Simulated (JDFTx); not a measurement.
# Run report: Ag₂S, geometry relaxation (part 2 of 2)

Continued. System: Ag₂S (Fm-3m, 3 atoms in the cell). Method: Kohn-Sham DFT of a periodic cell, RPBE, PseudoDojo-SR-PBE-0.5-standard, no spin polarisation (JDFTx 1.7.0 (patched build)); cutoff 1115.67 eV, 7×7×7 k-mesh, fermi-dirac of 0.05 eV. The structure derives from a Materials Project entry.

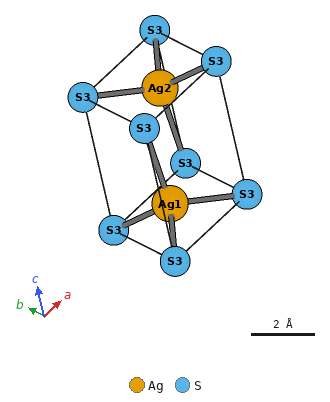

**Figure 1.** The geometry at step 2 of the log (ball-and-stick view of the cell of the calculation, seen slightly off an axis; atoms are numbered from 1 in the order of the input).

The program's output, continued:
```
-------- Electronic minimization -----------
Will mix electronic density at each iteration.
	FillingsUpdate:  mu: +0.410956468  nElectrons: 44.000000
	FillingsUpdate:  mu: +0.388885646  nElectrons: 44.000000
SCF: Cycle:  0   F: -305.007916036885433   dF: -4.803e-05   |Residual|: 1.383e-02   |deigs|: 1.601e-04
	FillingsUpdate:  mu: +0.388899644  nElectrons: 44.000000
SCF: Cycle:  1   F: -305.008292456308084   dF: -3.764e-04   |Residual|: 2.101e-03   |deigs|: 3.200e-03
	FillingsUpdate:  mu: +0.388794887  nElectrons: 44.000000
SCF: Cycle:  2   F: -305.008294068415523   dF: -1.612e-06   |Residual|: 1.141e-03   |deigs|: 1.057e-04
	FillingsUpdate:  mu: +0.388765742  nElectrons: 44.000000
SCF: Cycle:  3   F: -305.008294281156168   dF: -2.127e-07   |Residual|: 2.280e-04   |deigs|: 7.052e-05
	FillingsUpdate:  mu: +0.388811087  nElectrons: 44.000000
SCF: Cycle:  4   F: -305.008294360364914   dF: -7.921e-08   |Residual|: 1.131e-04   |deigs|: 6.755e-05
	FillingsUpdate:  mu: +0.388823787  nElectrons: 44.000000
SCF: Cycle:  5   F: -305.008294375737364   dF: -1.537e-08   |Residual|: 3.379e-05   |deigs|: 9.782e-06
	FillingsUpdate:  mu: +0.388824083  nElectrons: 44.000000
SCF: Cycle:  6   F: -305.008294379637675   dF: -3.900e-09   |Residual|: 2.741e-05   |deigs|: 5.000e-06
	FillingsUpdate:  mu: +0.388828899  nElectrons: 44.000000
SCF: Cycle:  7   F: -305.008294381280564   dF: -1.643e-09   |Residual|: 1.731e-05   |deigs|: 8.501e-06
	FillingsUpdate:  mu: +0.388828060  nElectrons: 44.000000
SCF: Cycle:  8   F: -305.008294381864744   dF: -5.842e-10   |Residual|: 1.778e-06   |deigs|: 3.165e-06
	FillingsUpdate:  mu: +0.388828058  nElectrons: 44.000000
SCF: Cycle:  9   F: -305.008294381976441   dF: -1.117e-10   |Residual|: 2.536e-06   |deigs|: 4.461e-07
SCF: Converged (|Delta E|<1.000000e-09 for 2 iters).

Setting wave functions to eigenvectors of Hamiltonian
# Lattice vectors:
R =
[            0      5.98181      5.98181  ]
[      5.98181            0      5.98181  ]
[      5.98181      5.98181            0  ]
unit cell volume = 428.082

# Strain tensor in Cartesian coordinates:
[    0.0132673            0            0  ]
[            0    0.0132673            0  ]
[            0            0    0.0132673  ]

# Stress tensor in Cartesian coordinates [Eh/a0^3]:
[  -7.0153e-07            0            0  ]
[            0  -7.0153e-07            0  ]
[            0            0  -7.0153e-07  ]

# Ionic positions in lattice coordinates:
ion Ag   0.250000000000000   0.250000000000000   0.250000000000000 1
ion Ag   0.750000000000000   0.750000000000000   0.750000000000000 1
ion S  -0.000000000000000   0.000000000000000   0.000000000000000 1

# Forces in Cartesian coordinates:
force Ag   0.000000000000000  -0.000000000000000  -0.000000000000000 1
force Ag   0.000000000000000  -0.000000000000000   0.000000000000000 1
force S  -0.000000000000000   0.000000000000000  -0.000000000000000 1

# Energy components:
   Eewald =     -193.4113273462986058
       EH =       95.4851069152848879
     Eloc =     -281.4834593187901532
      Enl =       -2.4697886011741117
      Exc =      -49.5626771798747683
 Exc_core =       16.1088630281866756
       KE =      110.3250329406019716
-------------------------------------
     Etot =     -305.0082495620640657
       TS =        0.0000448199123964
-------------------------------------
        F =     -305.0082943819764409

LatticeMinimize: Iter:   2  F: -305.008294381976441  |grad|_K:  6.993e-05  alpha:  1.000e+00  linmin: -1.000e+00

#--- Lowdin population analysis ---
# oxidation-state Ag +0.503 +0.503
# oxidation-state S -0.803

-------- Electronic minimization -----------
Will mix electronic density at each iteration.
	FillingsUpdate:  mu: +0.388828058  nElectrons: 44.000000
	FillingsUpdate:  mu: +0.388612662  nElectrons: 44.000000
SCF: Cycle:  0   F: -305.008294416183844   dF: -1.303e-08   |Residual|: 1.192e-04   |deigs|: 2.292e-07
	FillingsUpdate:  mu: +0.388612612  nElectrons: 44.000000
SCF: Cycle:  1   F: -305.008294444535807   dF: -2.835e-08   |Residual|: 1.579e-05   |deigs|: 2.790e-05
	FillingsUpdate:  mu: +0.388612366  nElectrons: 44.000000
SCF: Cycle:  2   F: -305.008294445642150   dF: -1.106e-09   |Residual|: 1.339e-05   |deigs|: 4.258e-06
	FillingsUpdate:  mu: +0.388611598  nElectrons: 44.000000
SCF: Cycle:  3   F: -305.008294445708202   dF: -6.605e-11   |Residual|: 6.862e-06   |deigs|: 3.494e-06
	FillingsUpdate:  mu: +0.388611795  nElectrons: 44.000000
SCF: Cycle:  4   F: -305.008294445780450   dF: -7.225e-11   |Residual|: 3.532e-06   |deigs|: 1.139e-06
SCF: Converged (|Delta E|<1.000000e-09 for 2 iters).

Setting wave functions to eigenvectors of Hamiltonian
# Lattice vectors:
R =
[            0      5.98248      5.98248  ]
[      5.98248            0      5.98248  ]
[      5.98248      5.98248            0  ]
unit cell volume = 428.227

# Strain tensor in Cartesian coordinates:
[    0.0133815            0            0  ]
[            0    0.0133815            0  ]
[            0            0    0.0133815  ]

# Stress tensor in Cartesian coordinates [Eh/a0^3]:
[ -2.34451e-08            0            0  ]
[            0 -2.34451e-08            0  ]
[            0            0 -2.34451e-08  ]

# Ionic positions in lattice coordinates:
ion Ag   0.250000000000000   0.250000000000000   0.250000000000000 1
ion Ag   0.750000000000000   0.750000000000000   0.750000000000000 1
ion S  -0.000000000000000  -0.000000000000000   0.000000000000000 1

# Forces in Cartesian coordinates:
force Ag  -0.000000000000000  -0.000000000000000   0.000000000000000 1
force Ag   0.000000000000000   0.000000000000000  -0.000000000000000 1
force S  -0.000000000000000  -0.000000000000000   0.000000000000000 1

# Energy components:
   Eewald =     -193.3895352722098835
       EH =       95.4993665515288797
     Eloc =     -281.5193853915250770
      Enl =       -2.4698975266843624
      Exc =      -49.5625117381524447
 Exc_core =       16.1088630328817324
       KE =      110.3248507140766606
-------------------------------------
     Etot =     -305.0082496300844923
       TS =        0.0000448156959679
-------------------------------------
        F =     -305.0082944457804501

LatticeMinimize: Iter:   3  F: -305.008294445780450  |grad|_K:  2.338e-06  alpha:  1.000e+00  linmin: -1.000e+00

#--- Lowdin population analysis ---
# oxidation-state Ag +0.503 +0.503
# oxidation-state S -0.803

-------- Electronic minimization -----------
Will mix electronic density at each iteration.
	FillingsUpdate:  mu: +0.388611795  nElectrons: 44.000000
	FillingsUpdate:  mu: +0.388605469  nElectrons: 44.000000
SCF: Cycle:  0   F: -305.008294446280672   dF: -2.728e-12   |Residual|: 9.012e-07   |deigs|: 1.091e-07
	FillingsUpdate:  mu: +0.388605344  nElectrons: 44.000000
SCF: Cycle:  1   F: -305.008294446320576   dF: -3.990e-11   |Residual|: 2.264e-06   |deigs|: 5.967e-07
SCF: Converged (|Delta E|<1.000000e-09 for 2 iters).

Setting wave functions to eigenvectors of Hamiltonian
LatticeMinimize: 	Wolfe criterion not satisfied: alpha: 1  (E-E0)/|gdotd0|: -4.84934  gdotd/gdotd0: 6.20237 (taking cubic step)

-------- Electronic minimization -----------
Will mix electronic density at each iteration.
	FillingsUpdate:  mu: +0.388605344  nElectrons: 44.000000
	FillingsUpdate:  mu: +0.388599165  nElectrons: 44.000000
SCF: Cycle:  0   F: -305.008294446637819   dF: -6.821e-12   |Residual|: 2.343e-06   |deigs|: 2.257e-07
	FillingsUpdate:  mu: +0.388599337  nElectrons: 44.000000
SCF: Cycle:  1   F: -305.008294446658283   dF: -2.046e-11   |Residual|: 2.654e-06   |deigs|: 6.542e-07
SCF: Converged (|Delta E|<1.000000e-09 for 2 iters).

Setting wave functions to eigenvectors of Hamiltonian
# Lattice vectors:
R =
[            0      5.98252      5.98252  ]
[      5.98252            0      5.98252  ]
[      5.98252      5.98252            0  ]
unit cell volume = 428.235

# Strain tensor in Cartesian coordinates:
[    0.0133881            0            0  ]
[            0    0.0133881            0  ]
[            0            0    0.0133881  ]

# Stress tensor in Cartesian coordinates [Eh/a0^3]:
[  2.30701e-08            0            0  ]
[            0  2.30701e-08            0  ]
[            0            0  2.30701e-08  ]

# Ionic positions in lattice coordinates:
ion Ag   0.250000000000000   0.250000000000000   0.250000000000000 1
ion Ag   0.750000000000000   0.750000000000000   0.750000000000000 1
ion S  -0.000000000000000  -0.000000000000000   0.000000000000000 1

# Forces in Cartesian coordinates:
force Ag  -0.000000000000000  -0.000000000000000   0.000000000000000 1
force Ag   0.000000000000000  -0.000000000000000   0.000000000000000 1
force S   0.000000000000000   0.000000000000000   0.000000000000000 1

# Energy components:
   Eewald =     -193.3882693791703673
       EH =       95.5001832732817775
     Eloc =     -281.5214507703315689
      Enl =       -2.4699016371565592
      Exc =      -49.5625000331156755
 Exc_core =       16.1088630331026650
       KE =      110.3248258819911598
-------------------------------------
     Etot =     -305.0082496313985985
       TS =        0.0000448152596929
-------------------------------------
        F =     -305.0082944466582831

LatticeMinimize: Iter:   4  F: -305.008294446658283  |grad|_K:  2.301e-06  alpha:  1.770e+00  linmin:  1.000e+00
LatticeMinimize: Converged (|Delta F|<1.000000e-06 for 2 iters).

#--- Lowdin population analysis ---
# oxidation-state Ag +0.503 +0.503
# oxidation-state S -0.803

Dumping 'run.eigStats' ...
	eMin: -2.957223 at state 0 ( [ +0.000000 +0.000000 +0.000000 ] spin 0 )
	HOMO: +0.386134 at state 0 ( [ +0.000000 +0.000000 +0.000000 ] spin 0 )
	mu  : +0.388599
	LUMO: +0.397286 at state 1 ( [ +0.000000 +0.000000 +0.142857 ] spin 0 )
	eMax: +0.859593 at state 10 ( [ +0.000000 +0.285714 +0.285714 ] spin 0 )
	HOMO-LUMO gap: +0.011152
	Optical gap  : +0.015455 at state 1 ( [ +0.000000 +0.000000 +0.142857 ] spin 0 )
Done!
```

Trajectory as extended XYZ (Å, eV, eV/Å), 5 frames, from step=0 to step=4:
```
3
Lattice="0.0000 3.1240 3.1240 3.1240 0.0000 3.1240 3.1240 3.1240 0.0000" Properties=species:S:1:pos:R:3:forces:R:3 step=0 energy=-8299.68011
Ag    1.5620    1.5620    1.5620    0.0000   0.0000   0.0000
Ag    4.6860    4.6860    4.6860    0.0000   0.0000   0.0000
S     0.0000    0.0000    0.0000    0.0000   0.0000   0.0000
3
Lattice="0.0000 3.1298 3.1298 3.1298 0.0000 3.1298 3.1298 3.1298 0.0000" Properties=species:S:1:pos:R:3:forces:R:3 step=1 energy=-8299.68496
Ag    1.5649    1.5649    1.5649    0.0000   0.0000   0.0000
Ag    4.6947    4.6947    4.6947    0.0000   0.0000   0.0000
S     0.0000    0.0000    0.0000    0.0000   0.0000   0.0000
3
Lattice="0.0000 3.1654 3.1654 3.1654 0.0000 3.1654 3.1654 3.1654 0.0000" Properties=species:S:1:pos:R:3:forces:R:3 step=2 energy=-8299.69851
Ag    1.5827    1.5827    1.5827    0.0000   0.0000   0.0000
Ag    4.7482    4.7482    4.7482    0.0000   0.0000   0.0000
S     0.0000    0.0000    0.0000    0.0000   0.0000   0.0000
3
Lattice="0.0000 3.1658 3.1658 3.1658 0.0000 3.1658 3.1658 3.1658 0.0000" Properties=species:S:1:pos:R:3:forces:R:3 step=3 energy=-8299.69851
Ag    1.5829    1.5829    1.5829    0.0000   0.0000   0.0000
Ag    4.7487    4.7487    4.7487    0.0000   0.0000   0.0000
S     0.0000    0.0000    0.0000    0.0000   0.0000   0.0000
3
Lattice="0.0000 3.1658 3.1658 3.1658 0.0000 3.1658 3.1658 3.1658 0.0000" Properties=species:S:1:pos:R:3:forces:R:3 step=4 energy=-8299.69851
Ag    1.5829    1.5829    1.5829    0.0000   0.0000   0.0000
Ag    4.7487    4.7487    4.7487    0.0000   0.0000   0.0000
S     0.0000    0.0000    0.0000    0.0000   0.0000   0.0000
```

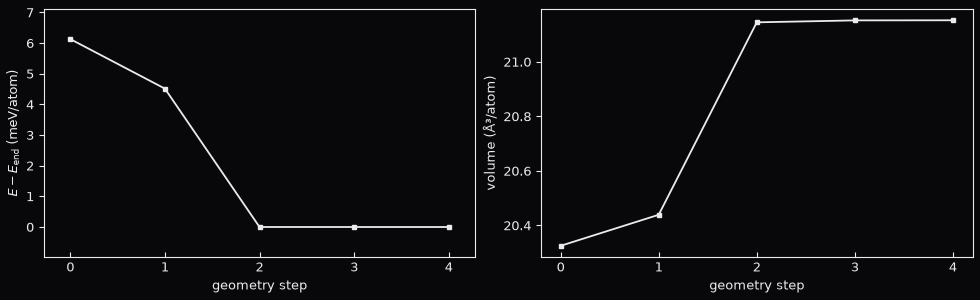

**Figure 2.** Progress of the relaxation, step by step (steps are counted from 0).

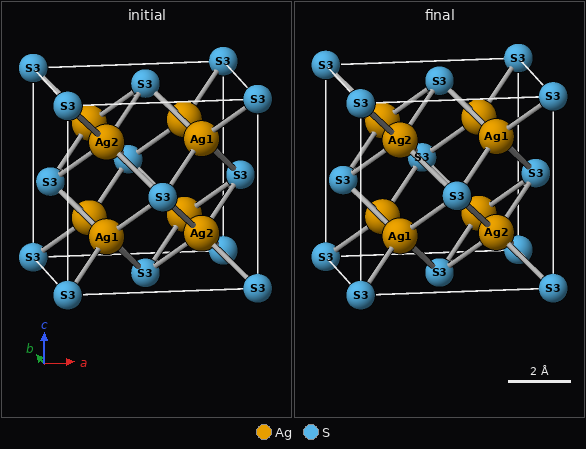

**Figure 3.** Before (left) and after (right) the relaxation, at one scale (ball-and-stick view of the cell 4 times as large as that of the calculation, set on its symmetry axes, seen slightly off an axis). No atom moves by more than 0.005 Å relative to the cell. The drawn cell changes as follows: a = b = c 6.248 → 6.332 Å (+1.3 %); the volume changes by +4.1 %. Among the contacts that change: Ag1–S3 2.705 → 2.742 Å. The space group stays Fm-3m (No. 225). The energy falls by 6.1 meV per atom in 4 geometry steps. All forces vanish by symmetry, so only the cell relaxes. (Atoms are counted from 1 in the order of the input.)

This output came from the following input.

Input:
```
lattice Face-Centered Cubic 11.8069634732
coords-type Lattice
ion Ag     0.2500000000     0.2500000000     0.2500000000 1
ion Ag     0.7500000000     0.7500000000     0.7500000000 1
ion S      0.0000000000     0.0000000000     0.0000000000 1

ion-species pseudo/Ag.upf
ion-species pseudo/S.upf
elec-cutoff 41 328
elec-ex-corr gga-x-rpbe gga-c-pbe
kpoint-folding 7 7 7
elec-smearing Fermi 0.0018374661
elec-n-bands 30
electronic-SCF nIterations 100 energyDiffThreshold 1e-09
electronic-minimize nIterations 30 energyDiffThreshold 1e-7
forces-output-coords Cartesian
lattice-minimize nIterations 40 energyDiffThreshold 1e-6

dump-name run.$VAR
dump End Ecomponents EigStats BandEigs Kpoints Forces Stress
```

Launched with:
```bash
jdftx -c 1 -i Ag2S.in -o Ag2S.out
```

Key numbers:

- outcome: converged
- space group (tolerance 0.01 Å): Fm-3m (225)
- electrons treated: 44
- free energy: −8299.6985 eV
- Fermi energy: 10.574 eV
- gap on the k-point mesh: none (metallic)
- pressure: 0.00 GPa
- final volume: 63.46 Å³
- largest force (length of the vector) at the end: under 0.001 eV/Å
- final cell: a = 4.477 Å, b = 4.477 Å, c = 4.477 Å, α = 60.00°, β = 60.00°, γ = 60.00°
- hardware: 1 thread of Intel Xeon (Sapphire Rapids), 16 GiB of memory available, shared host
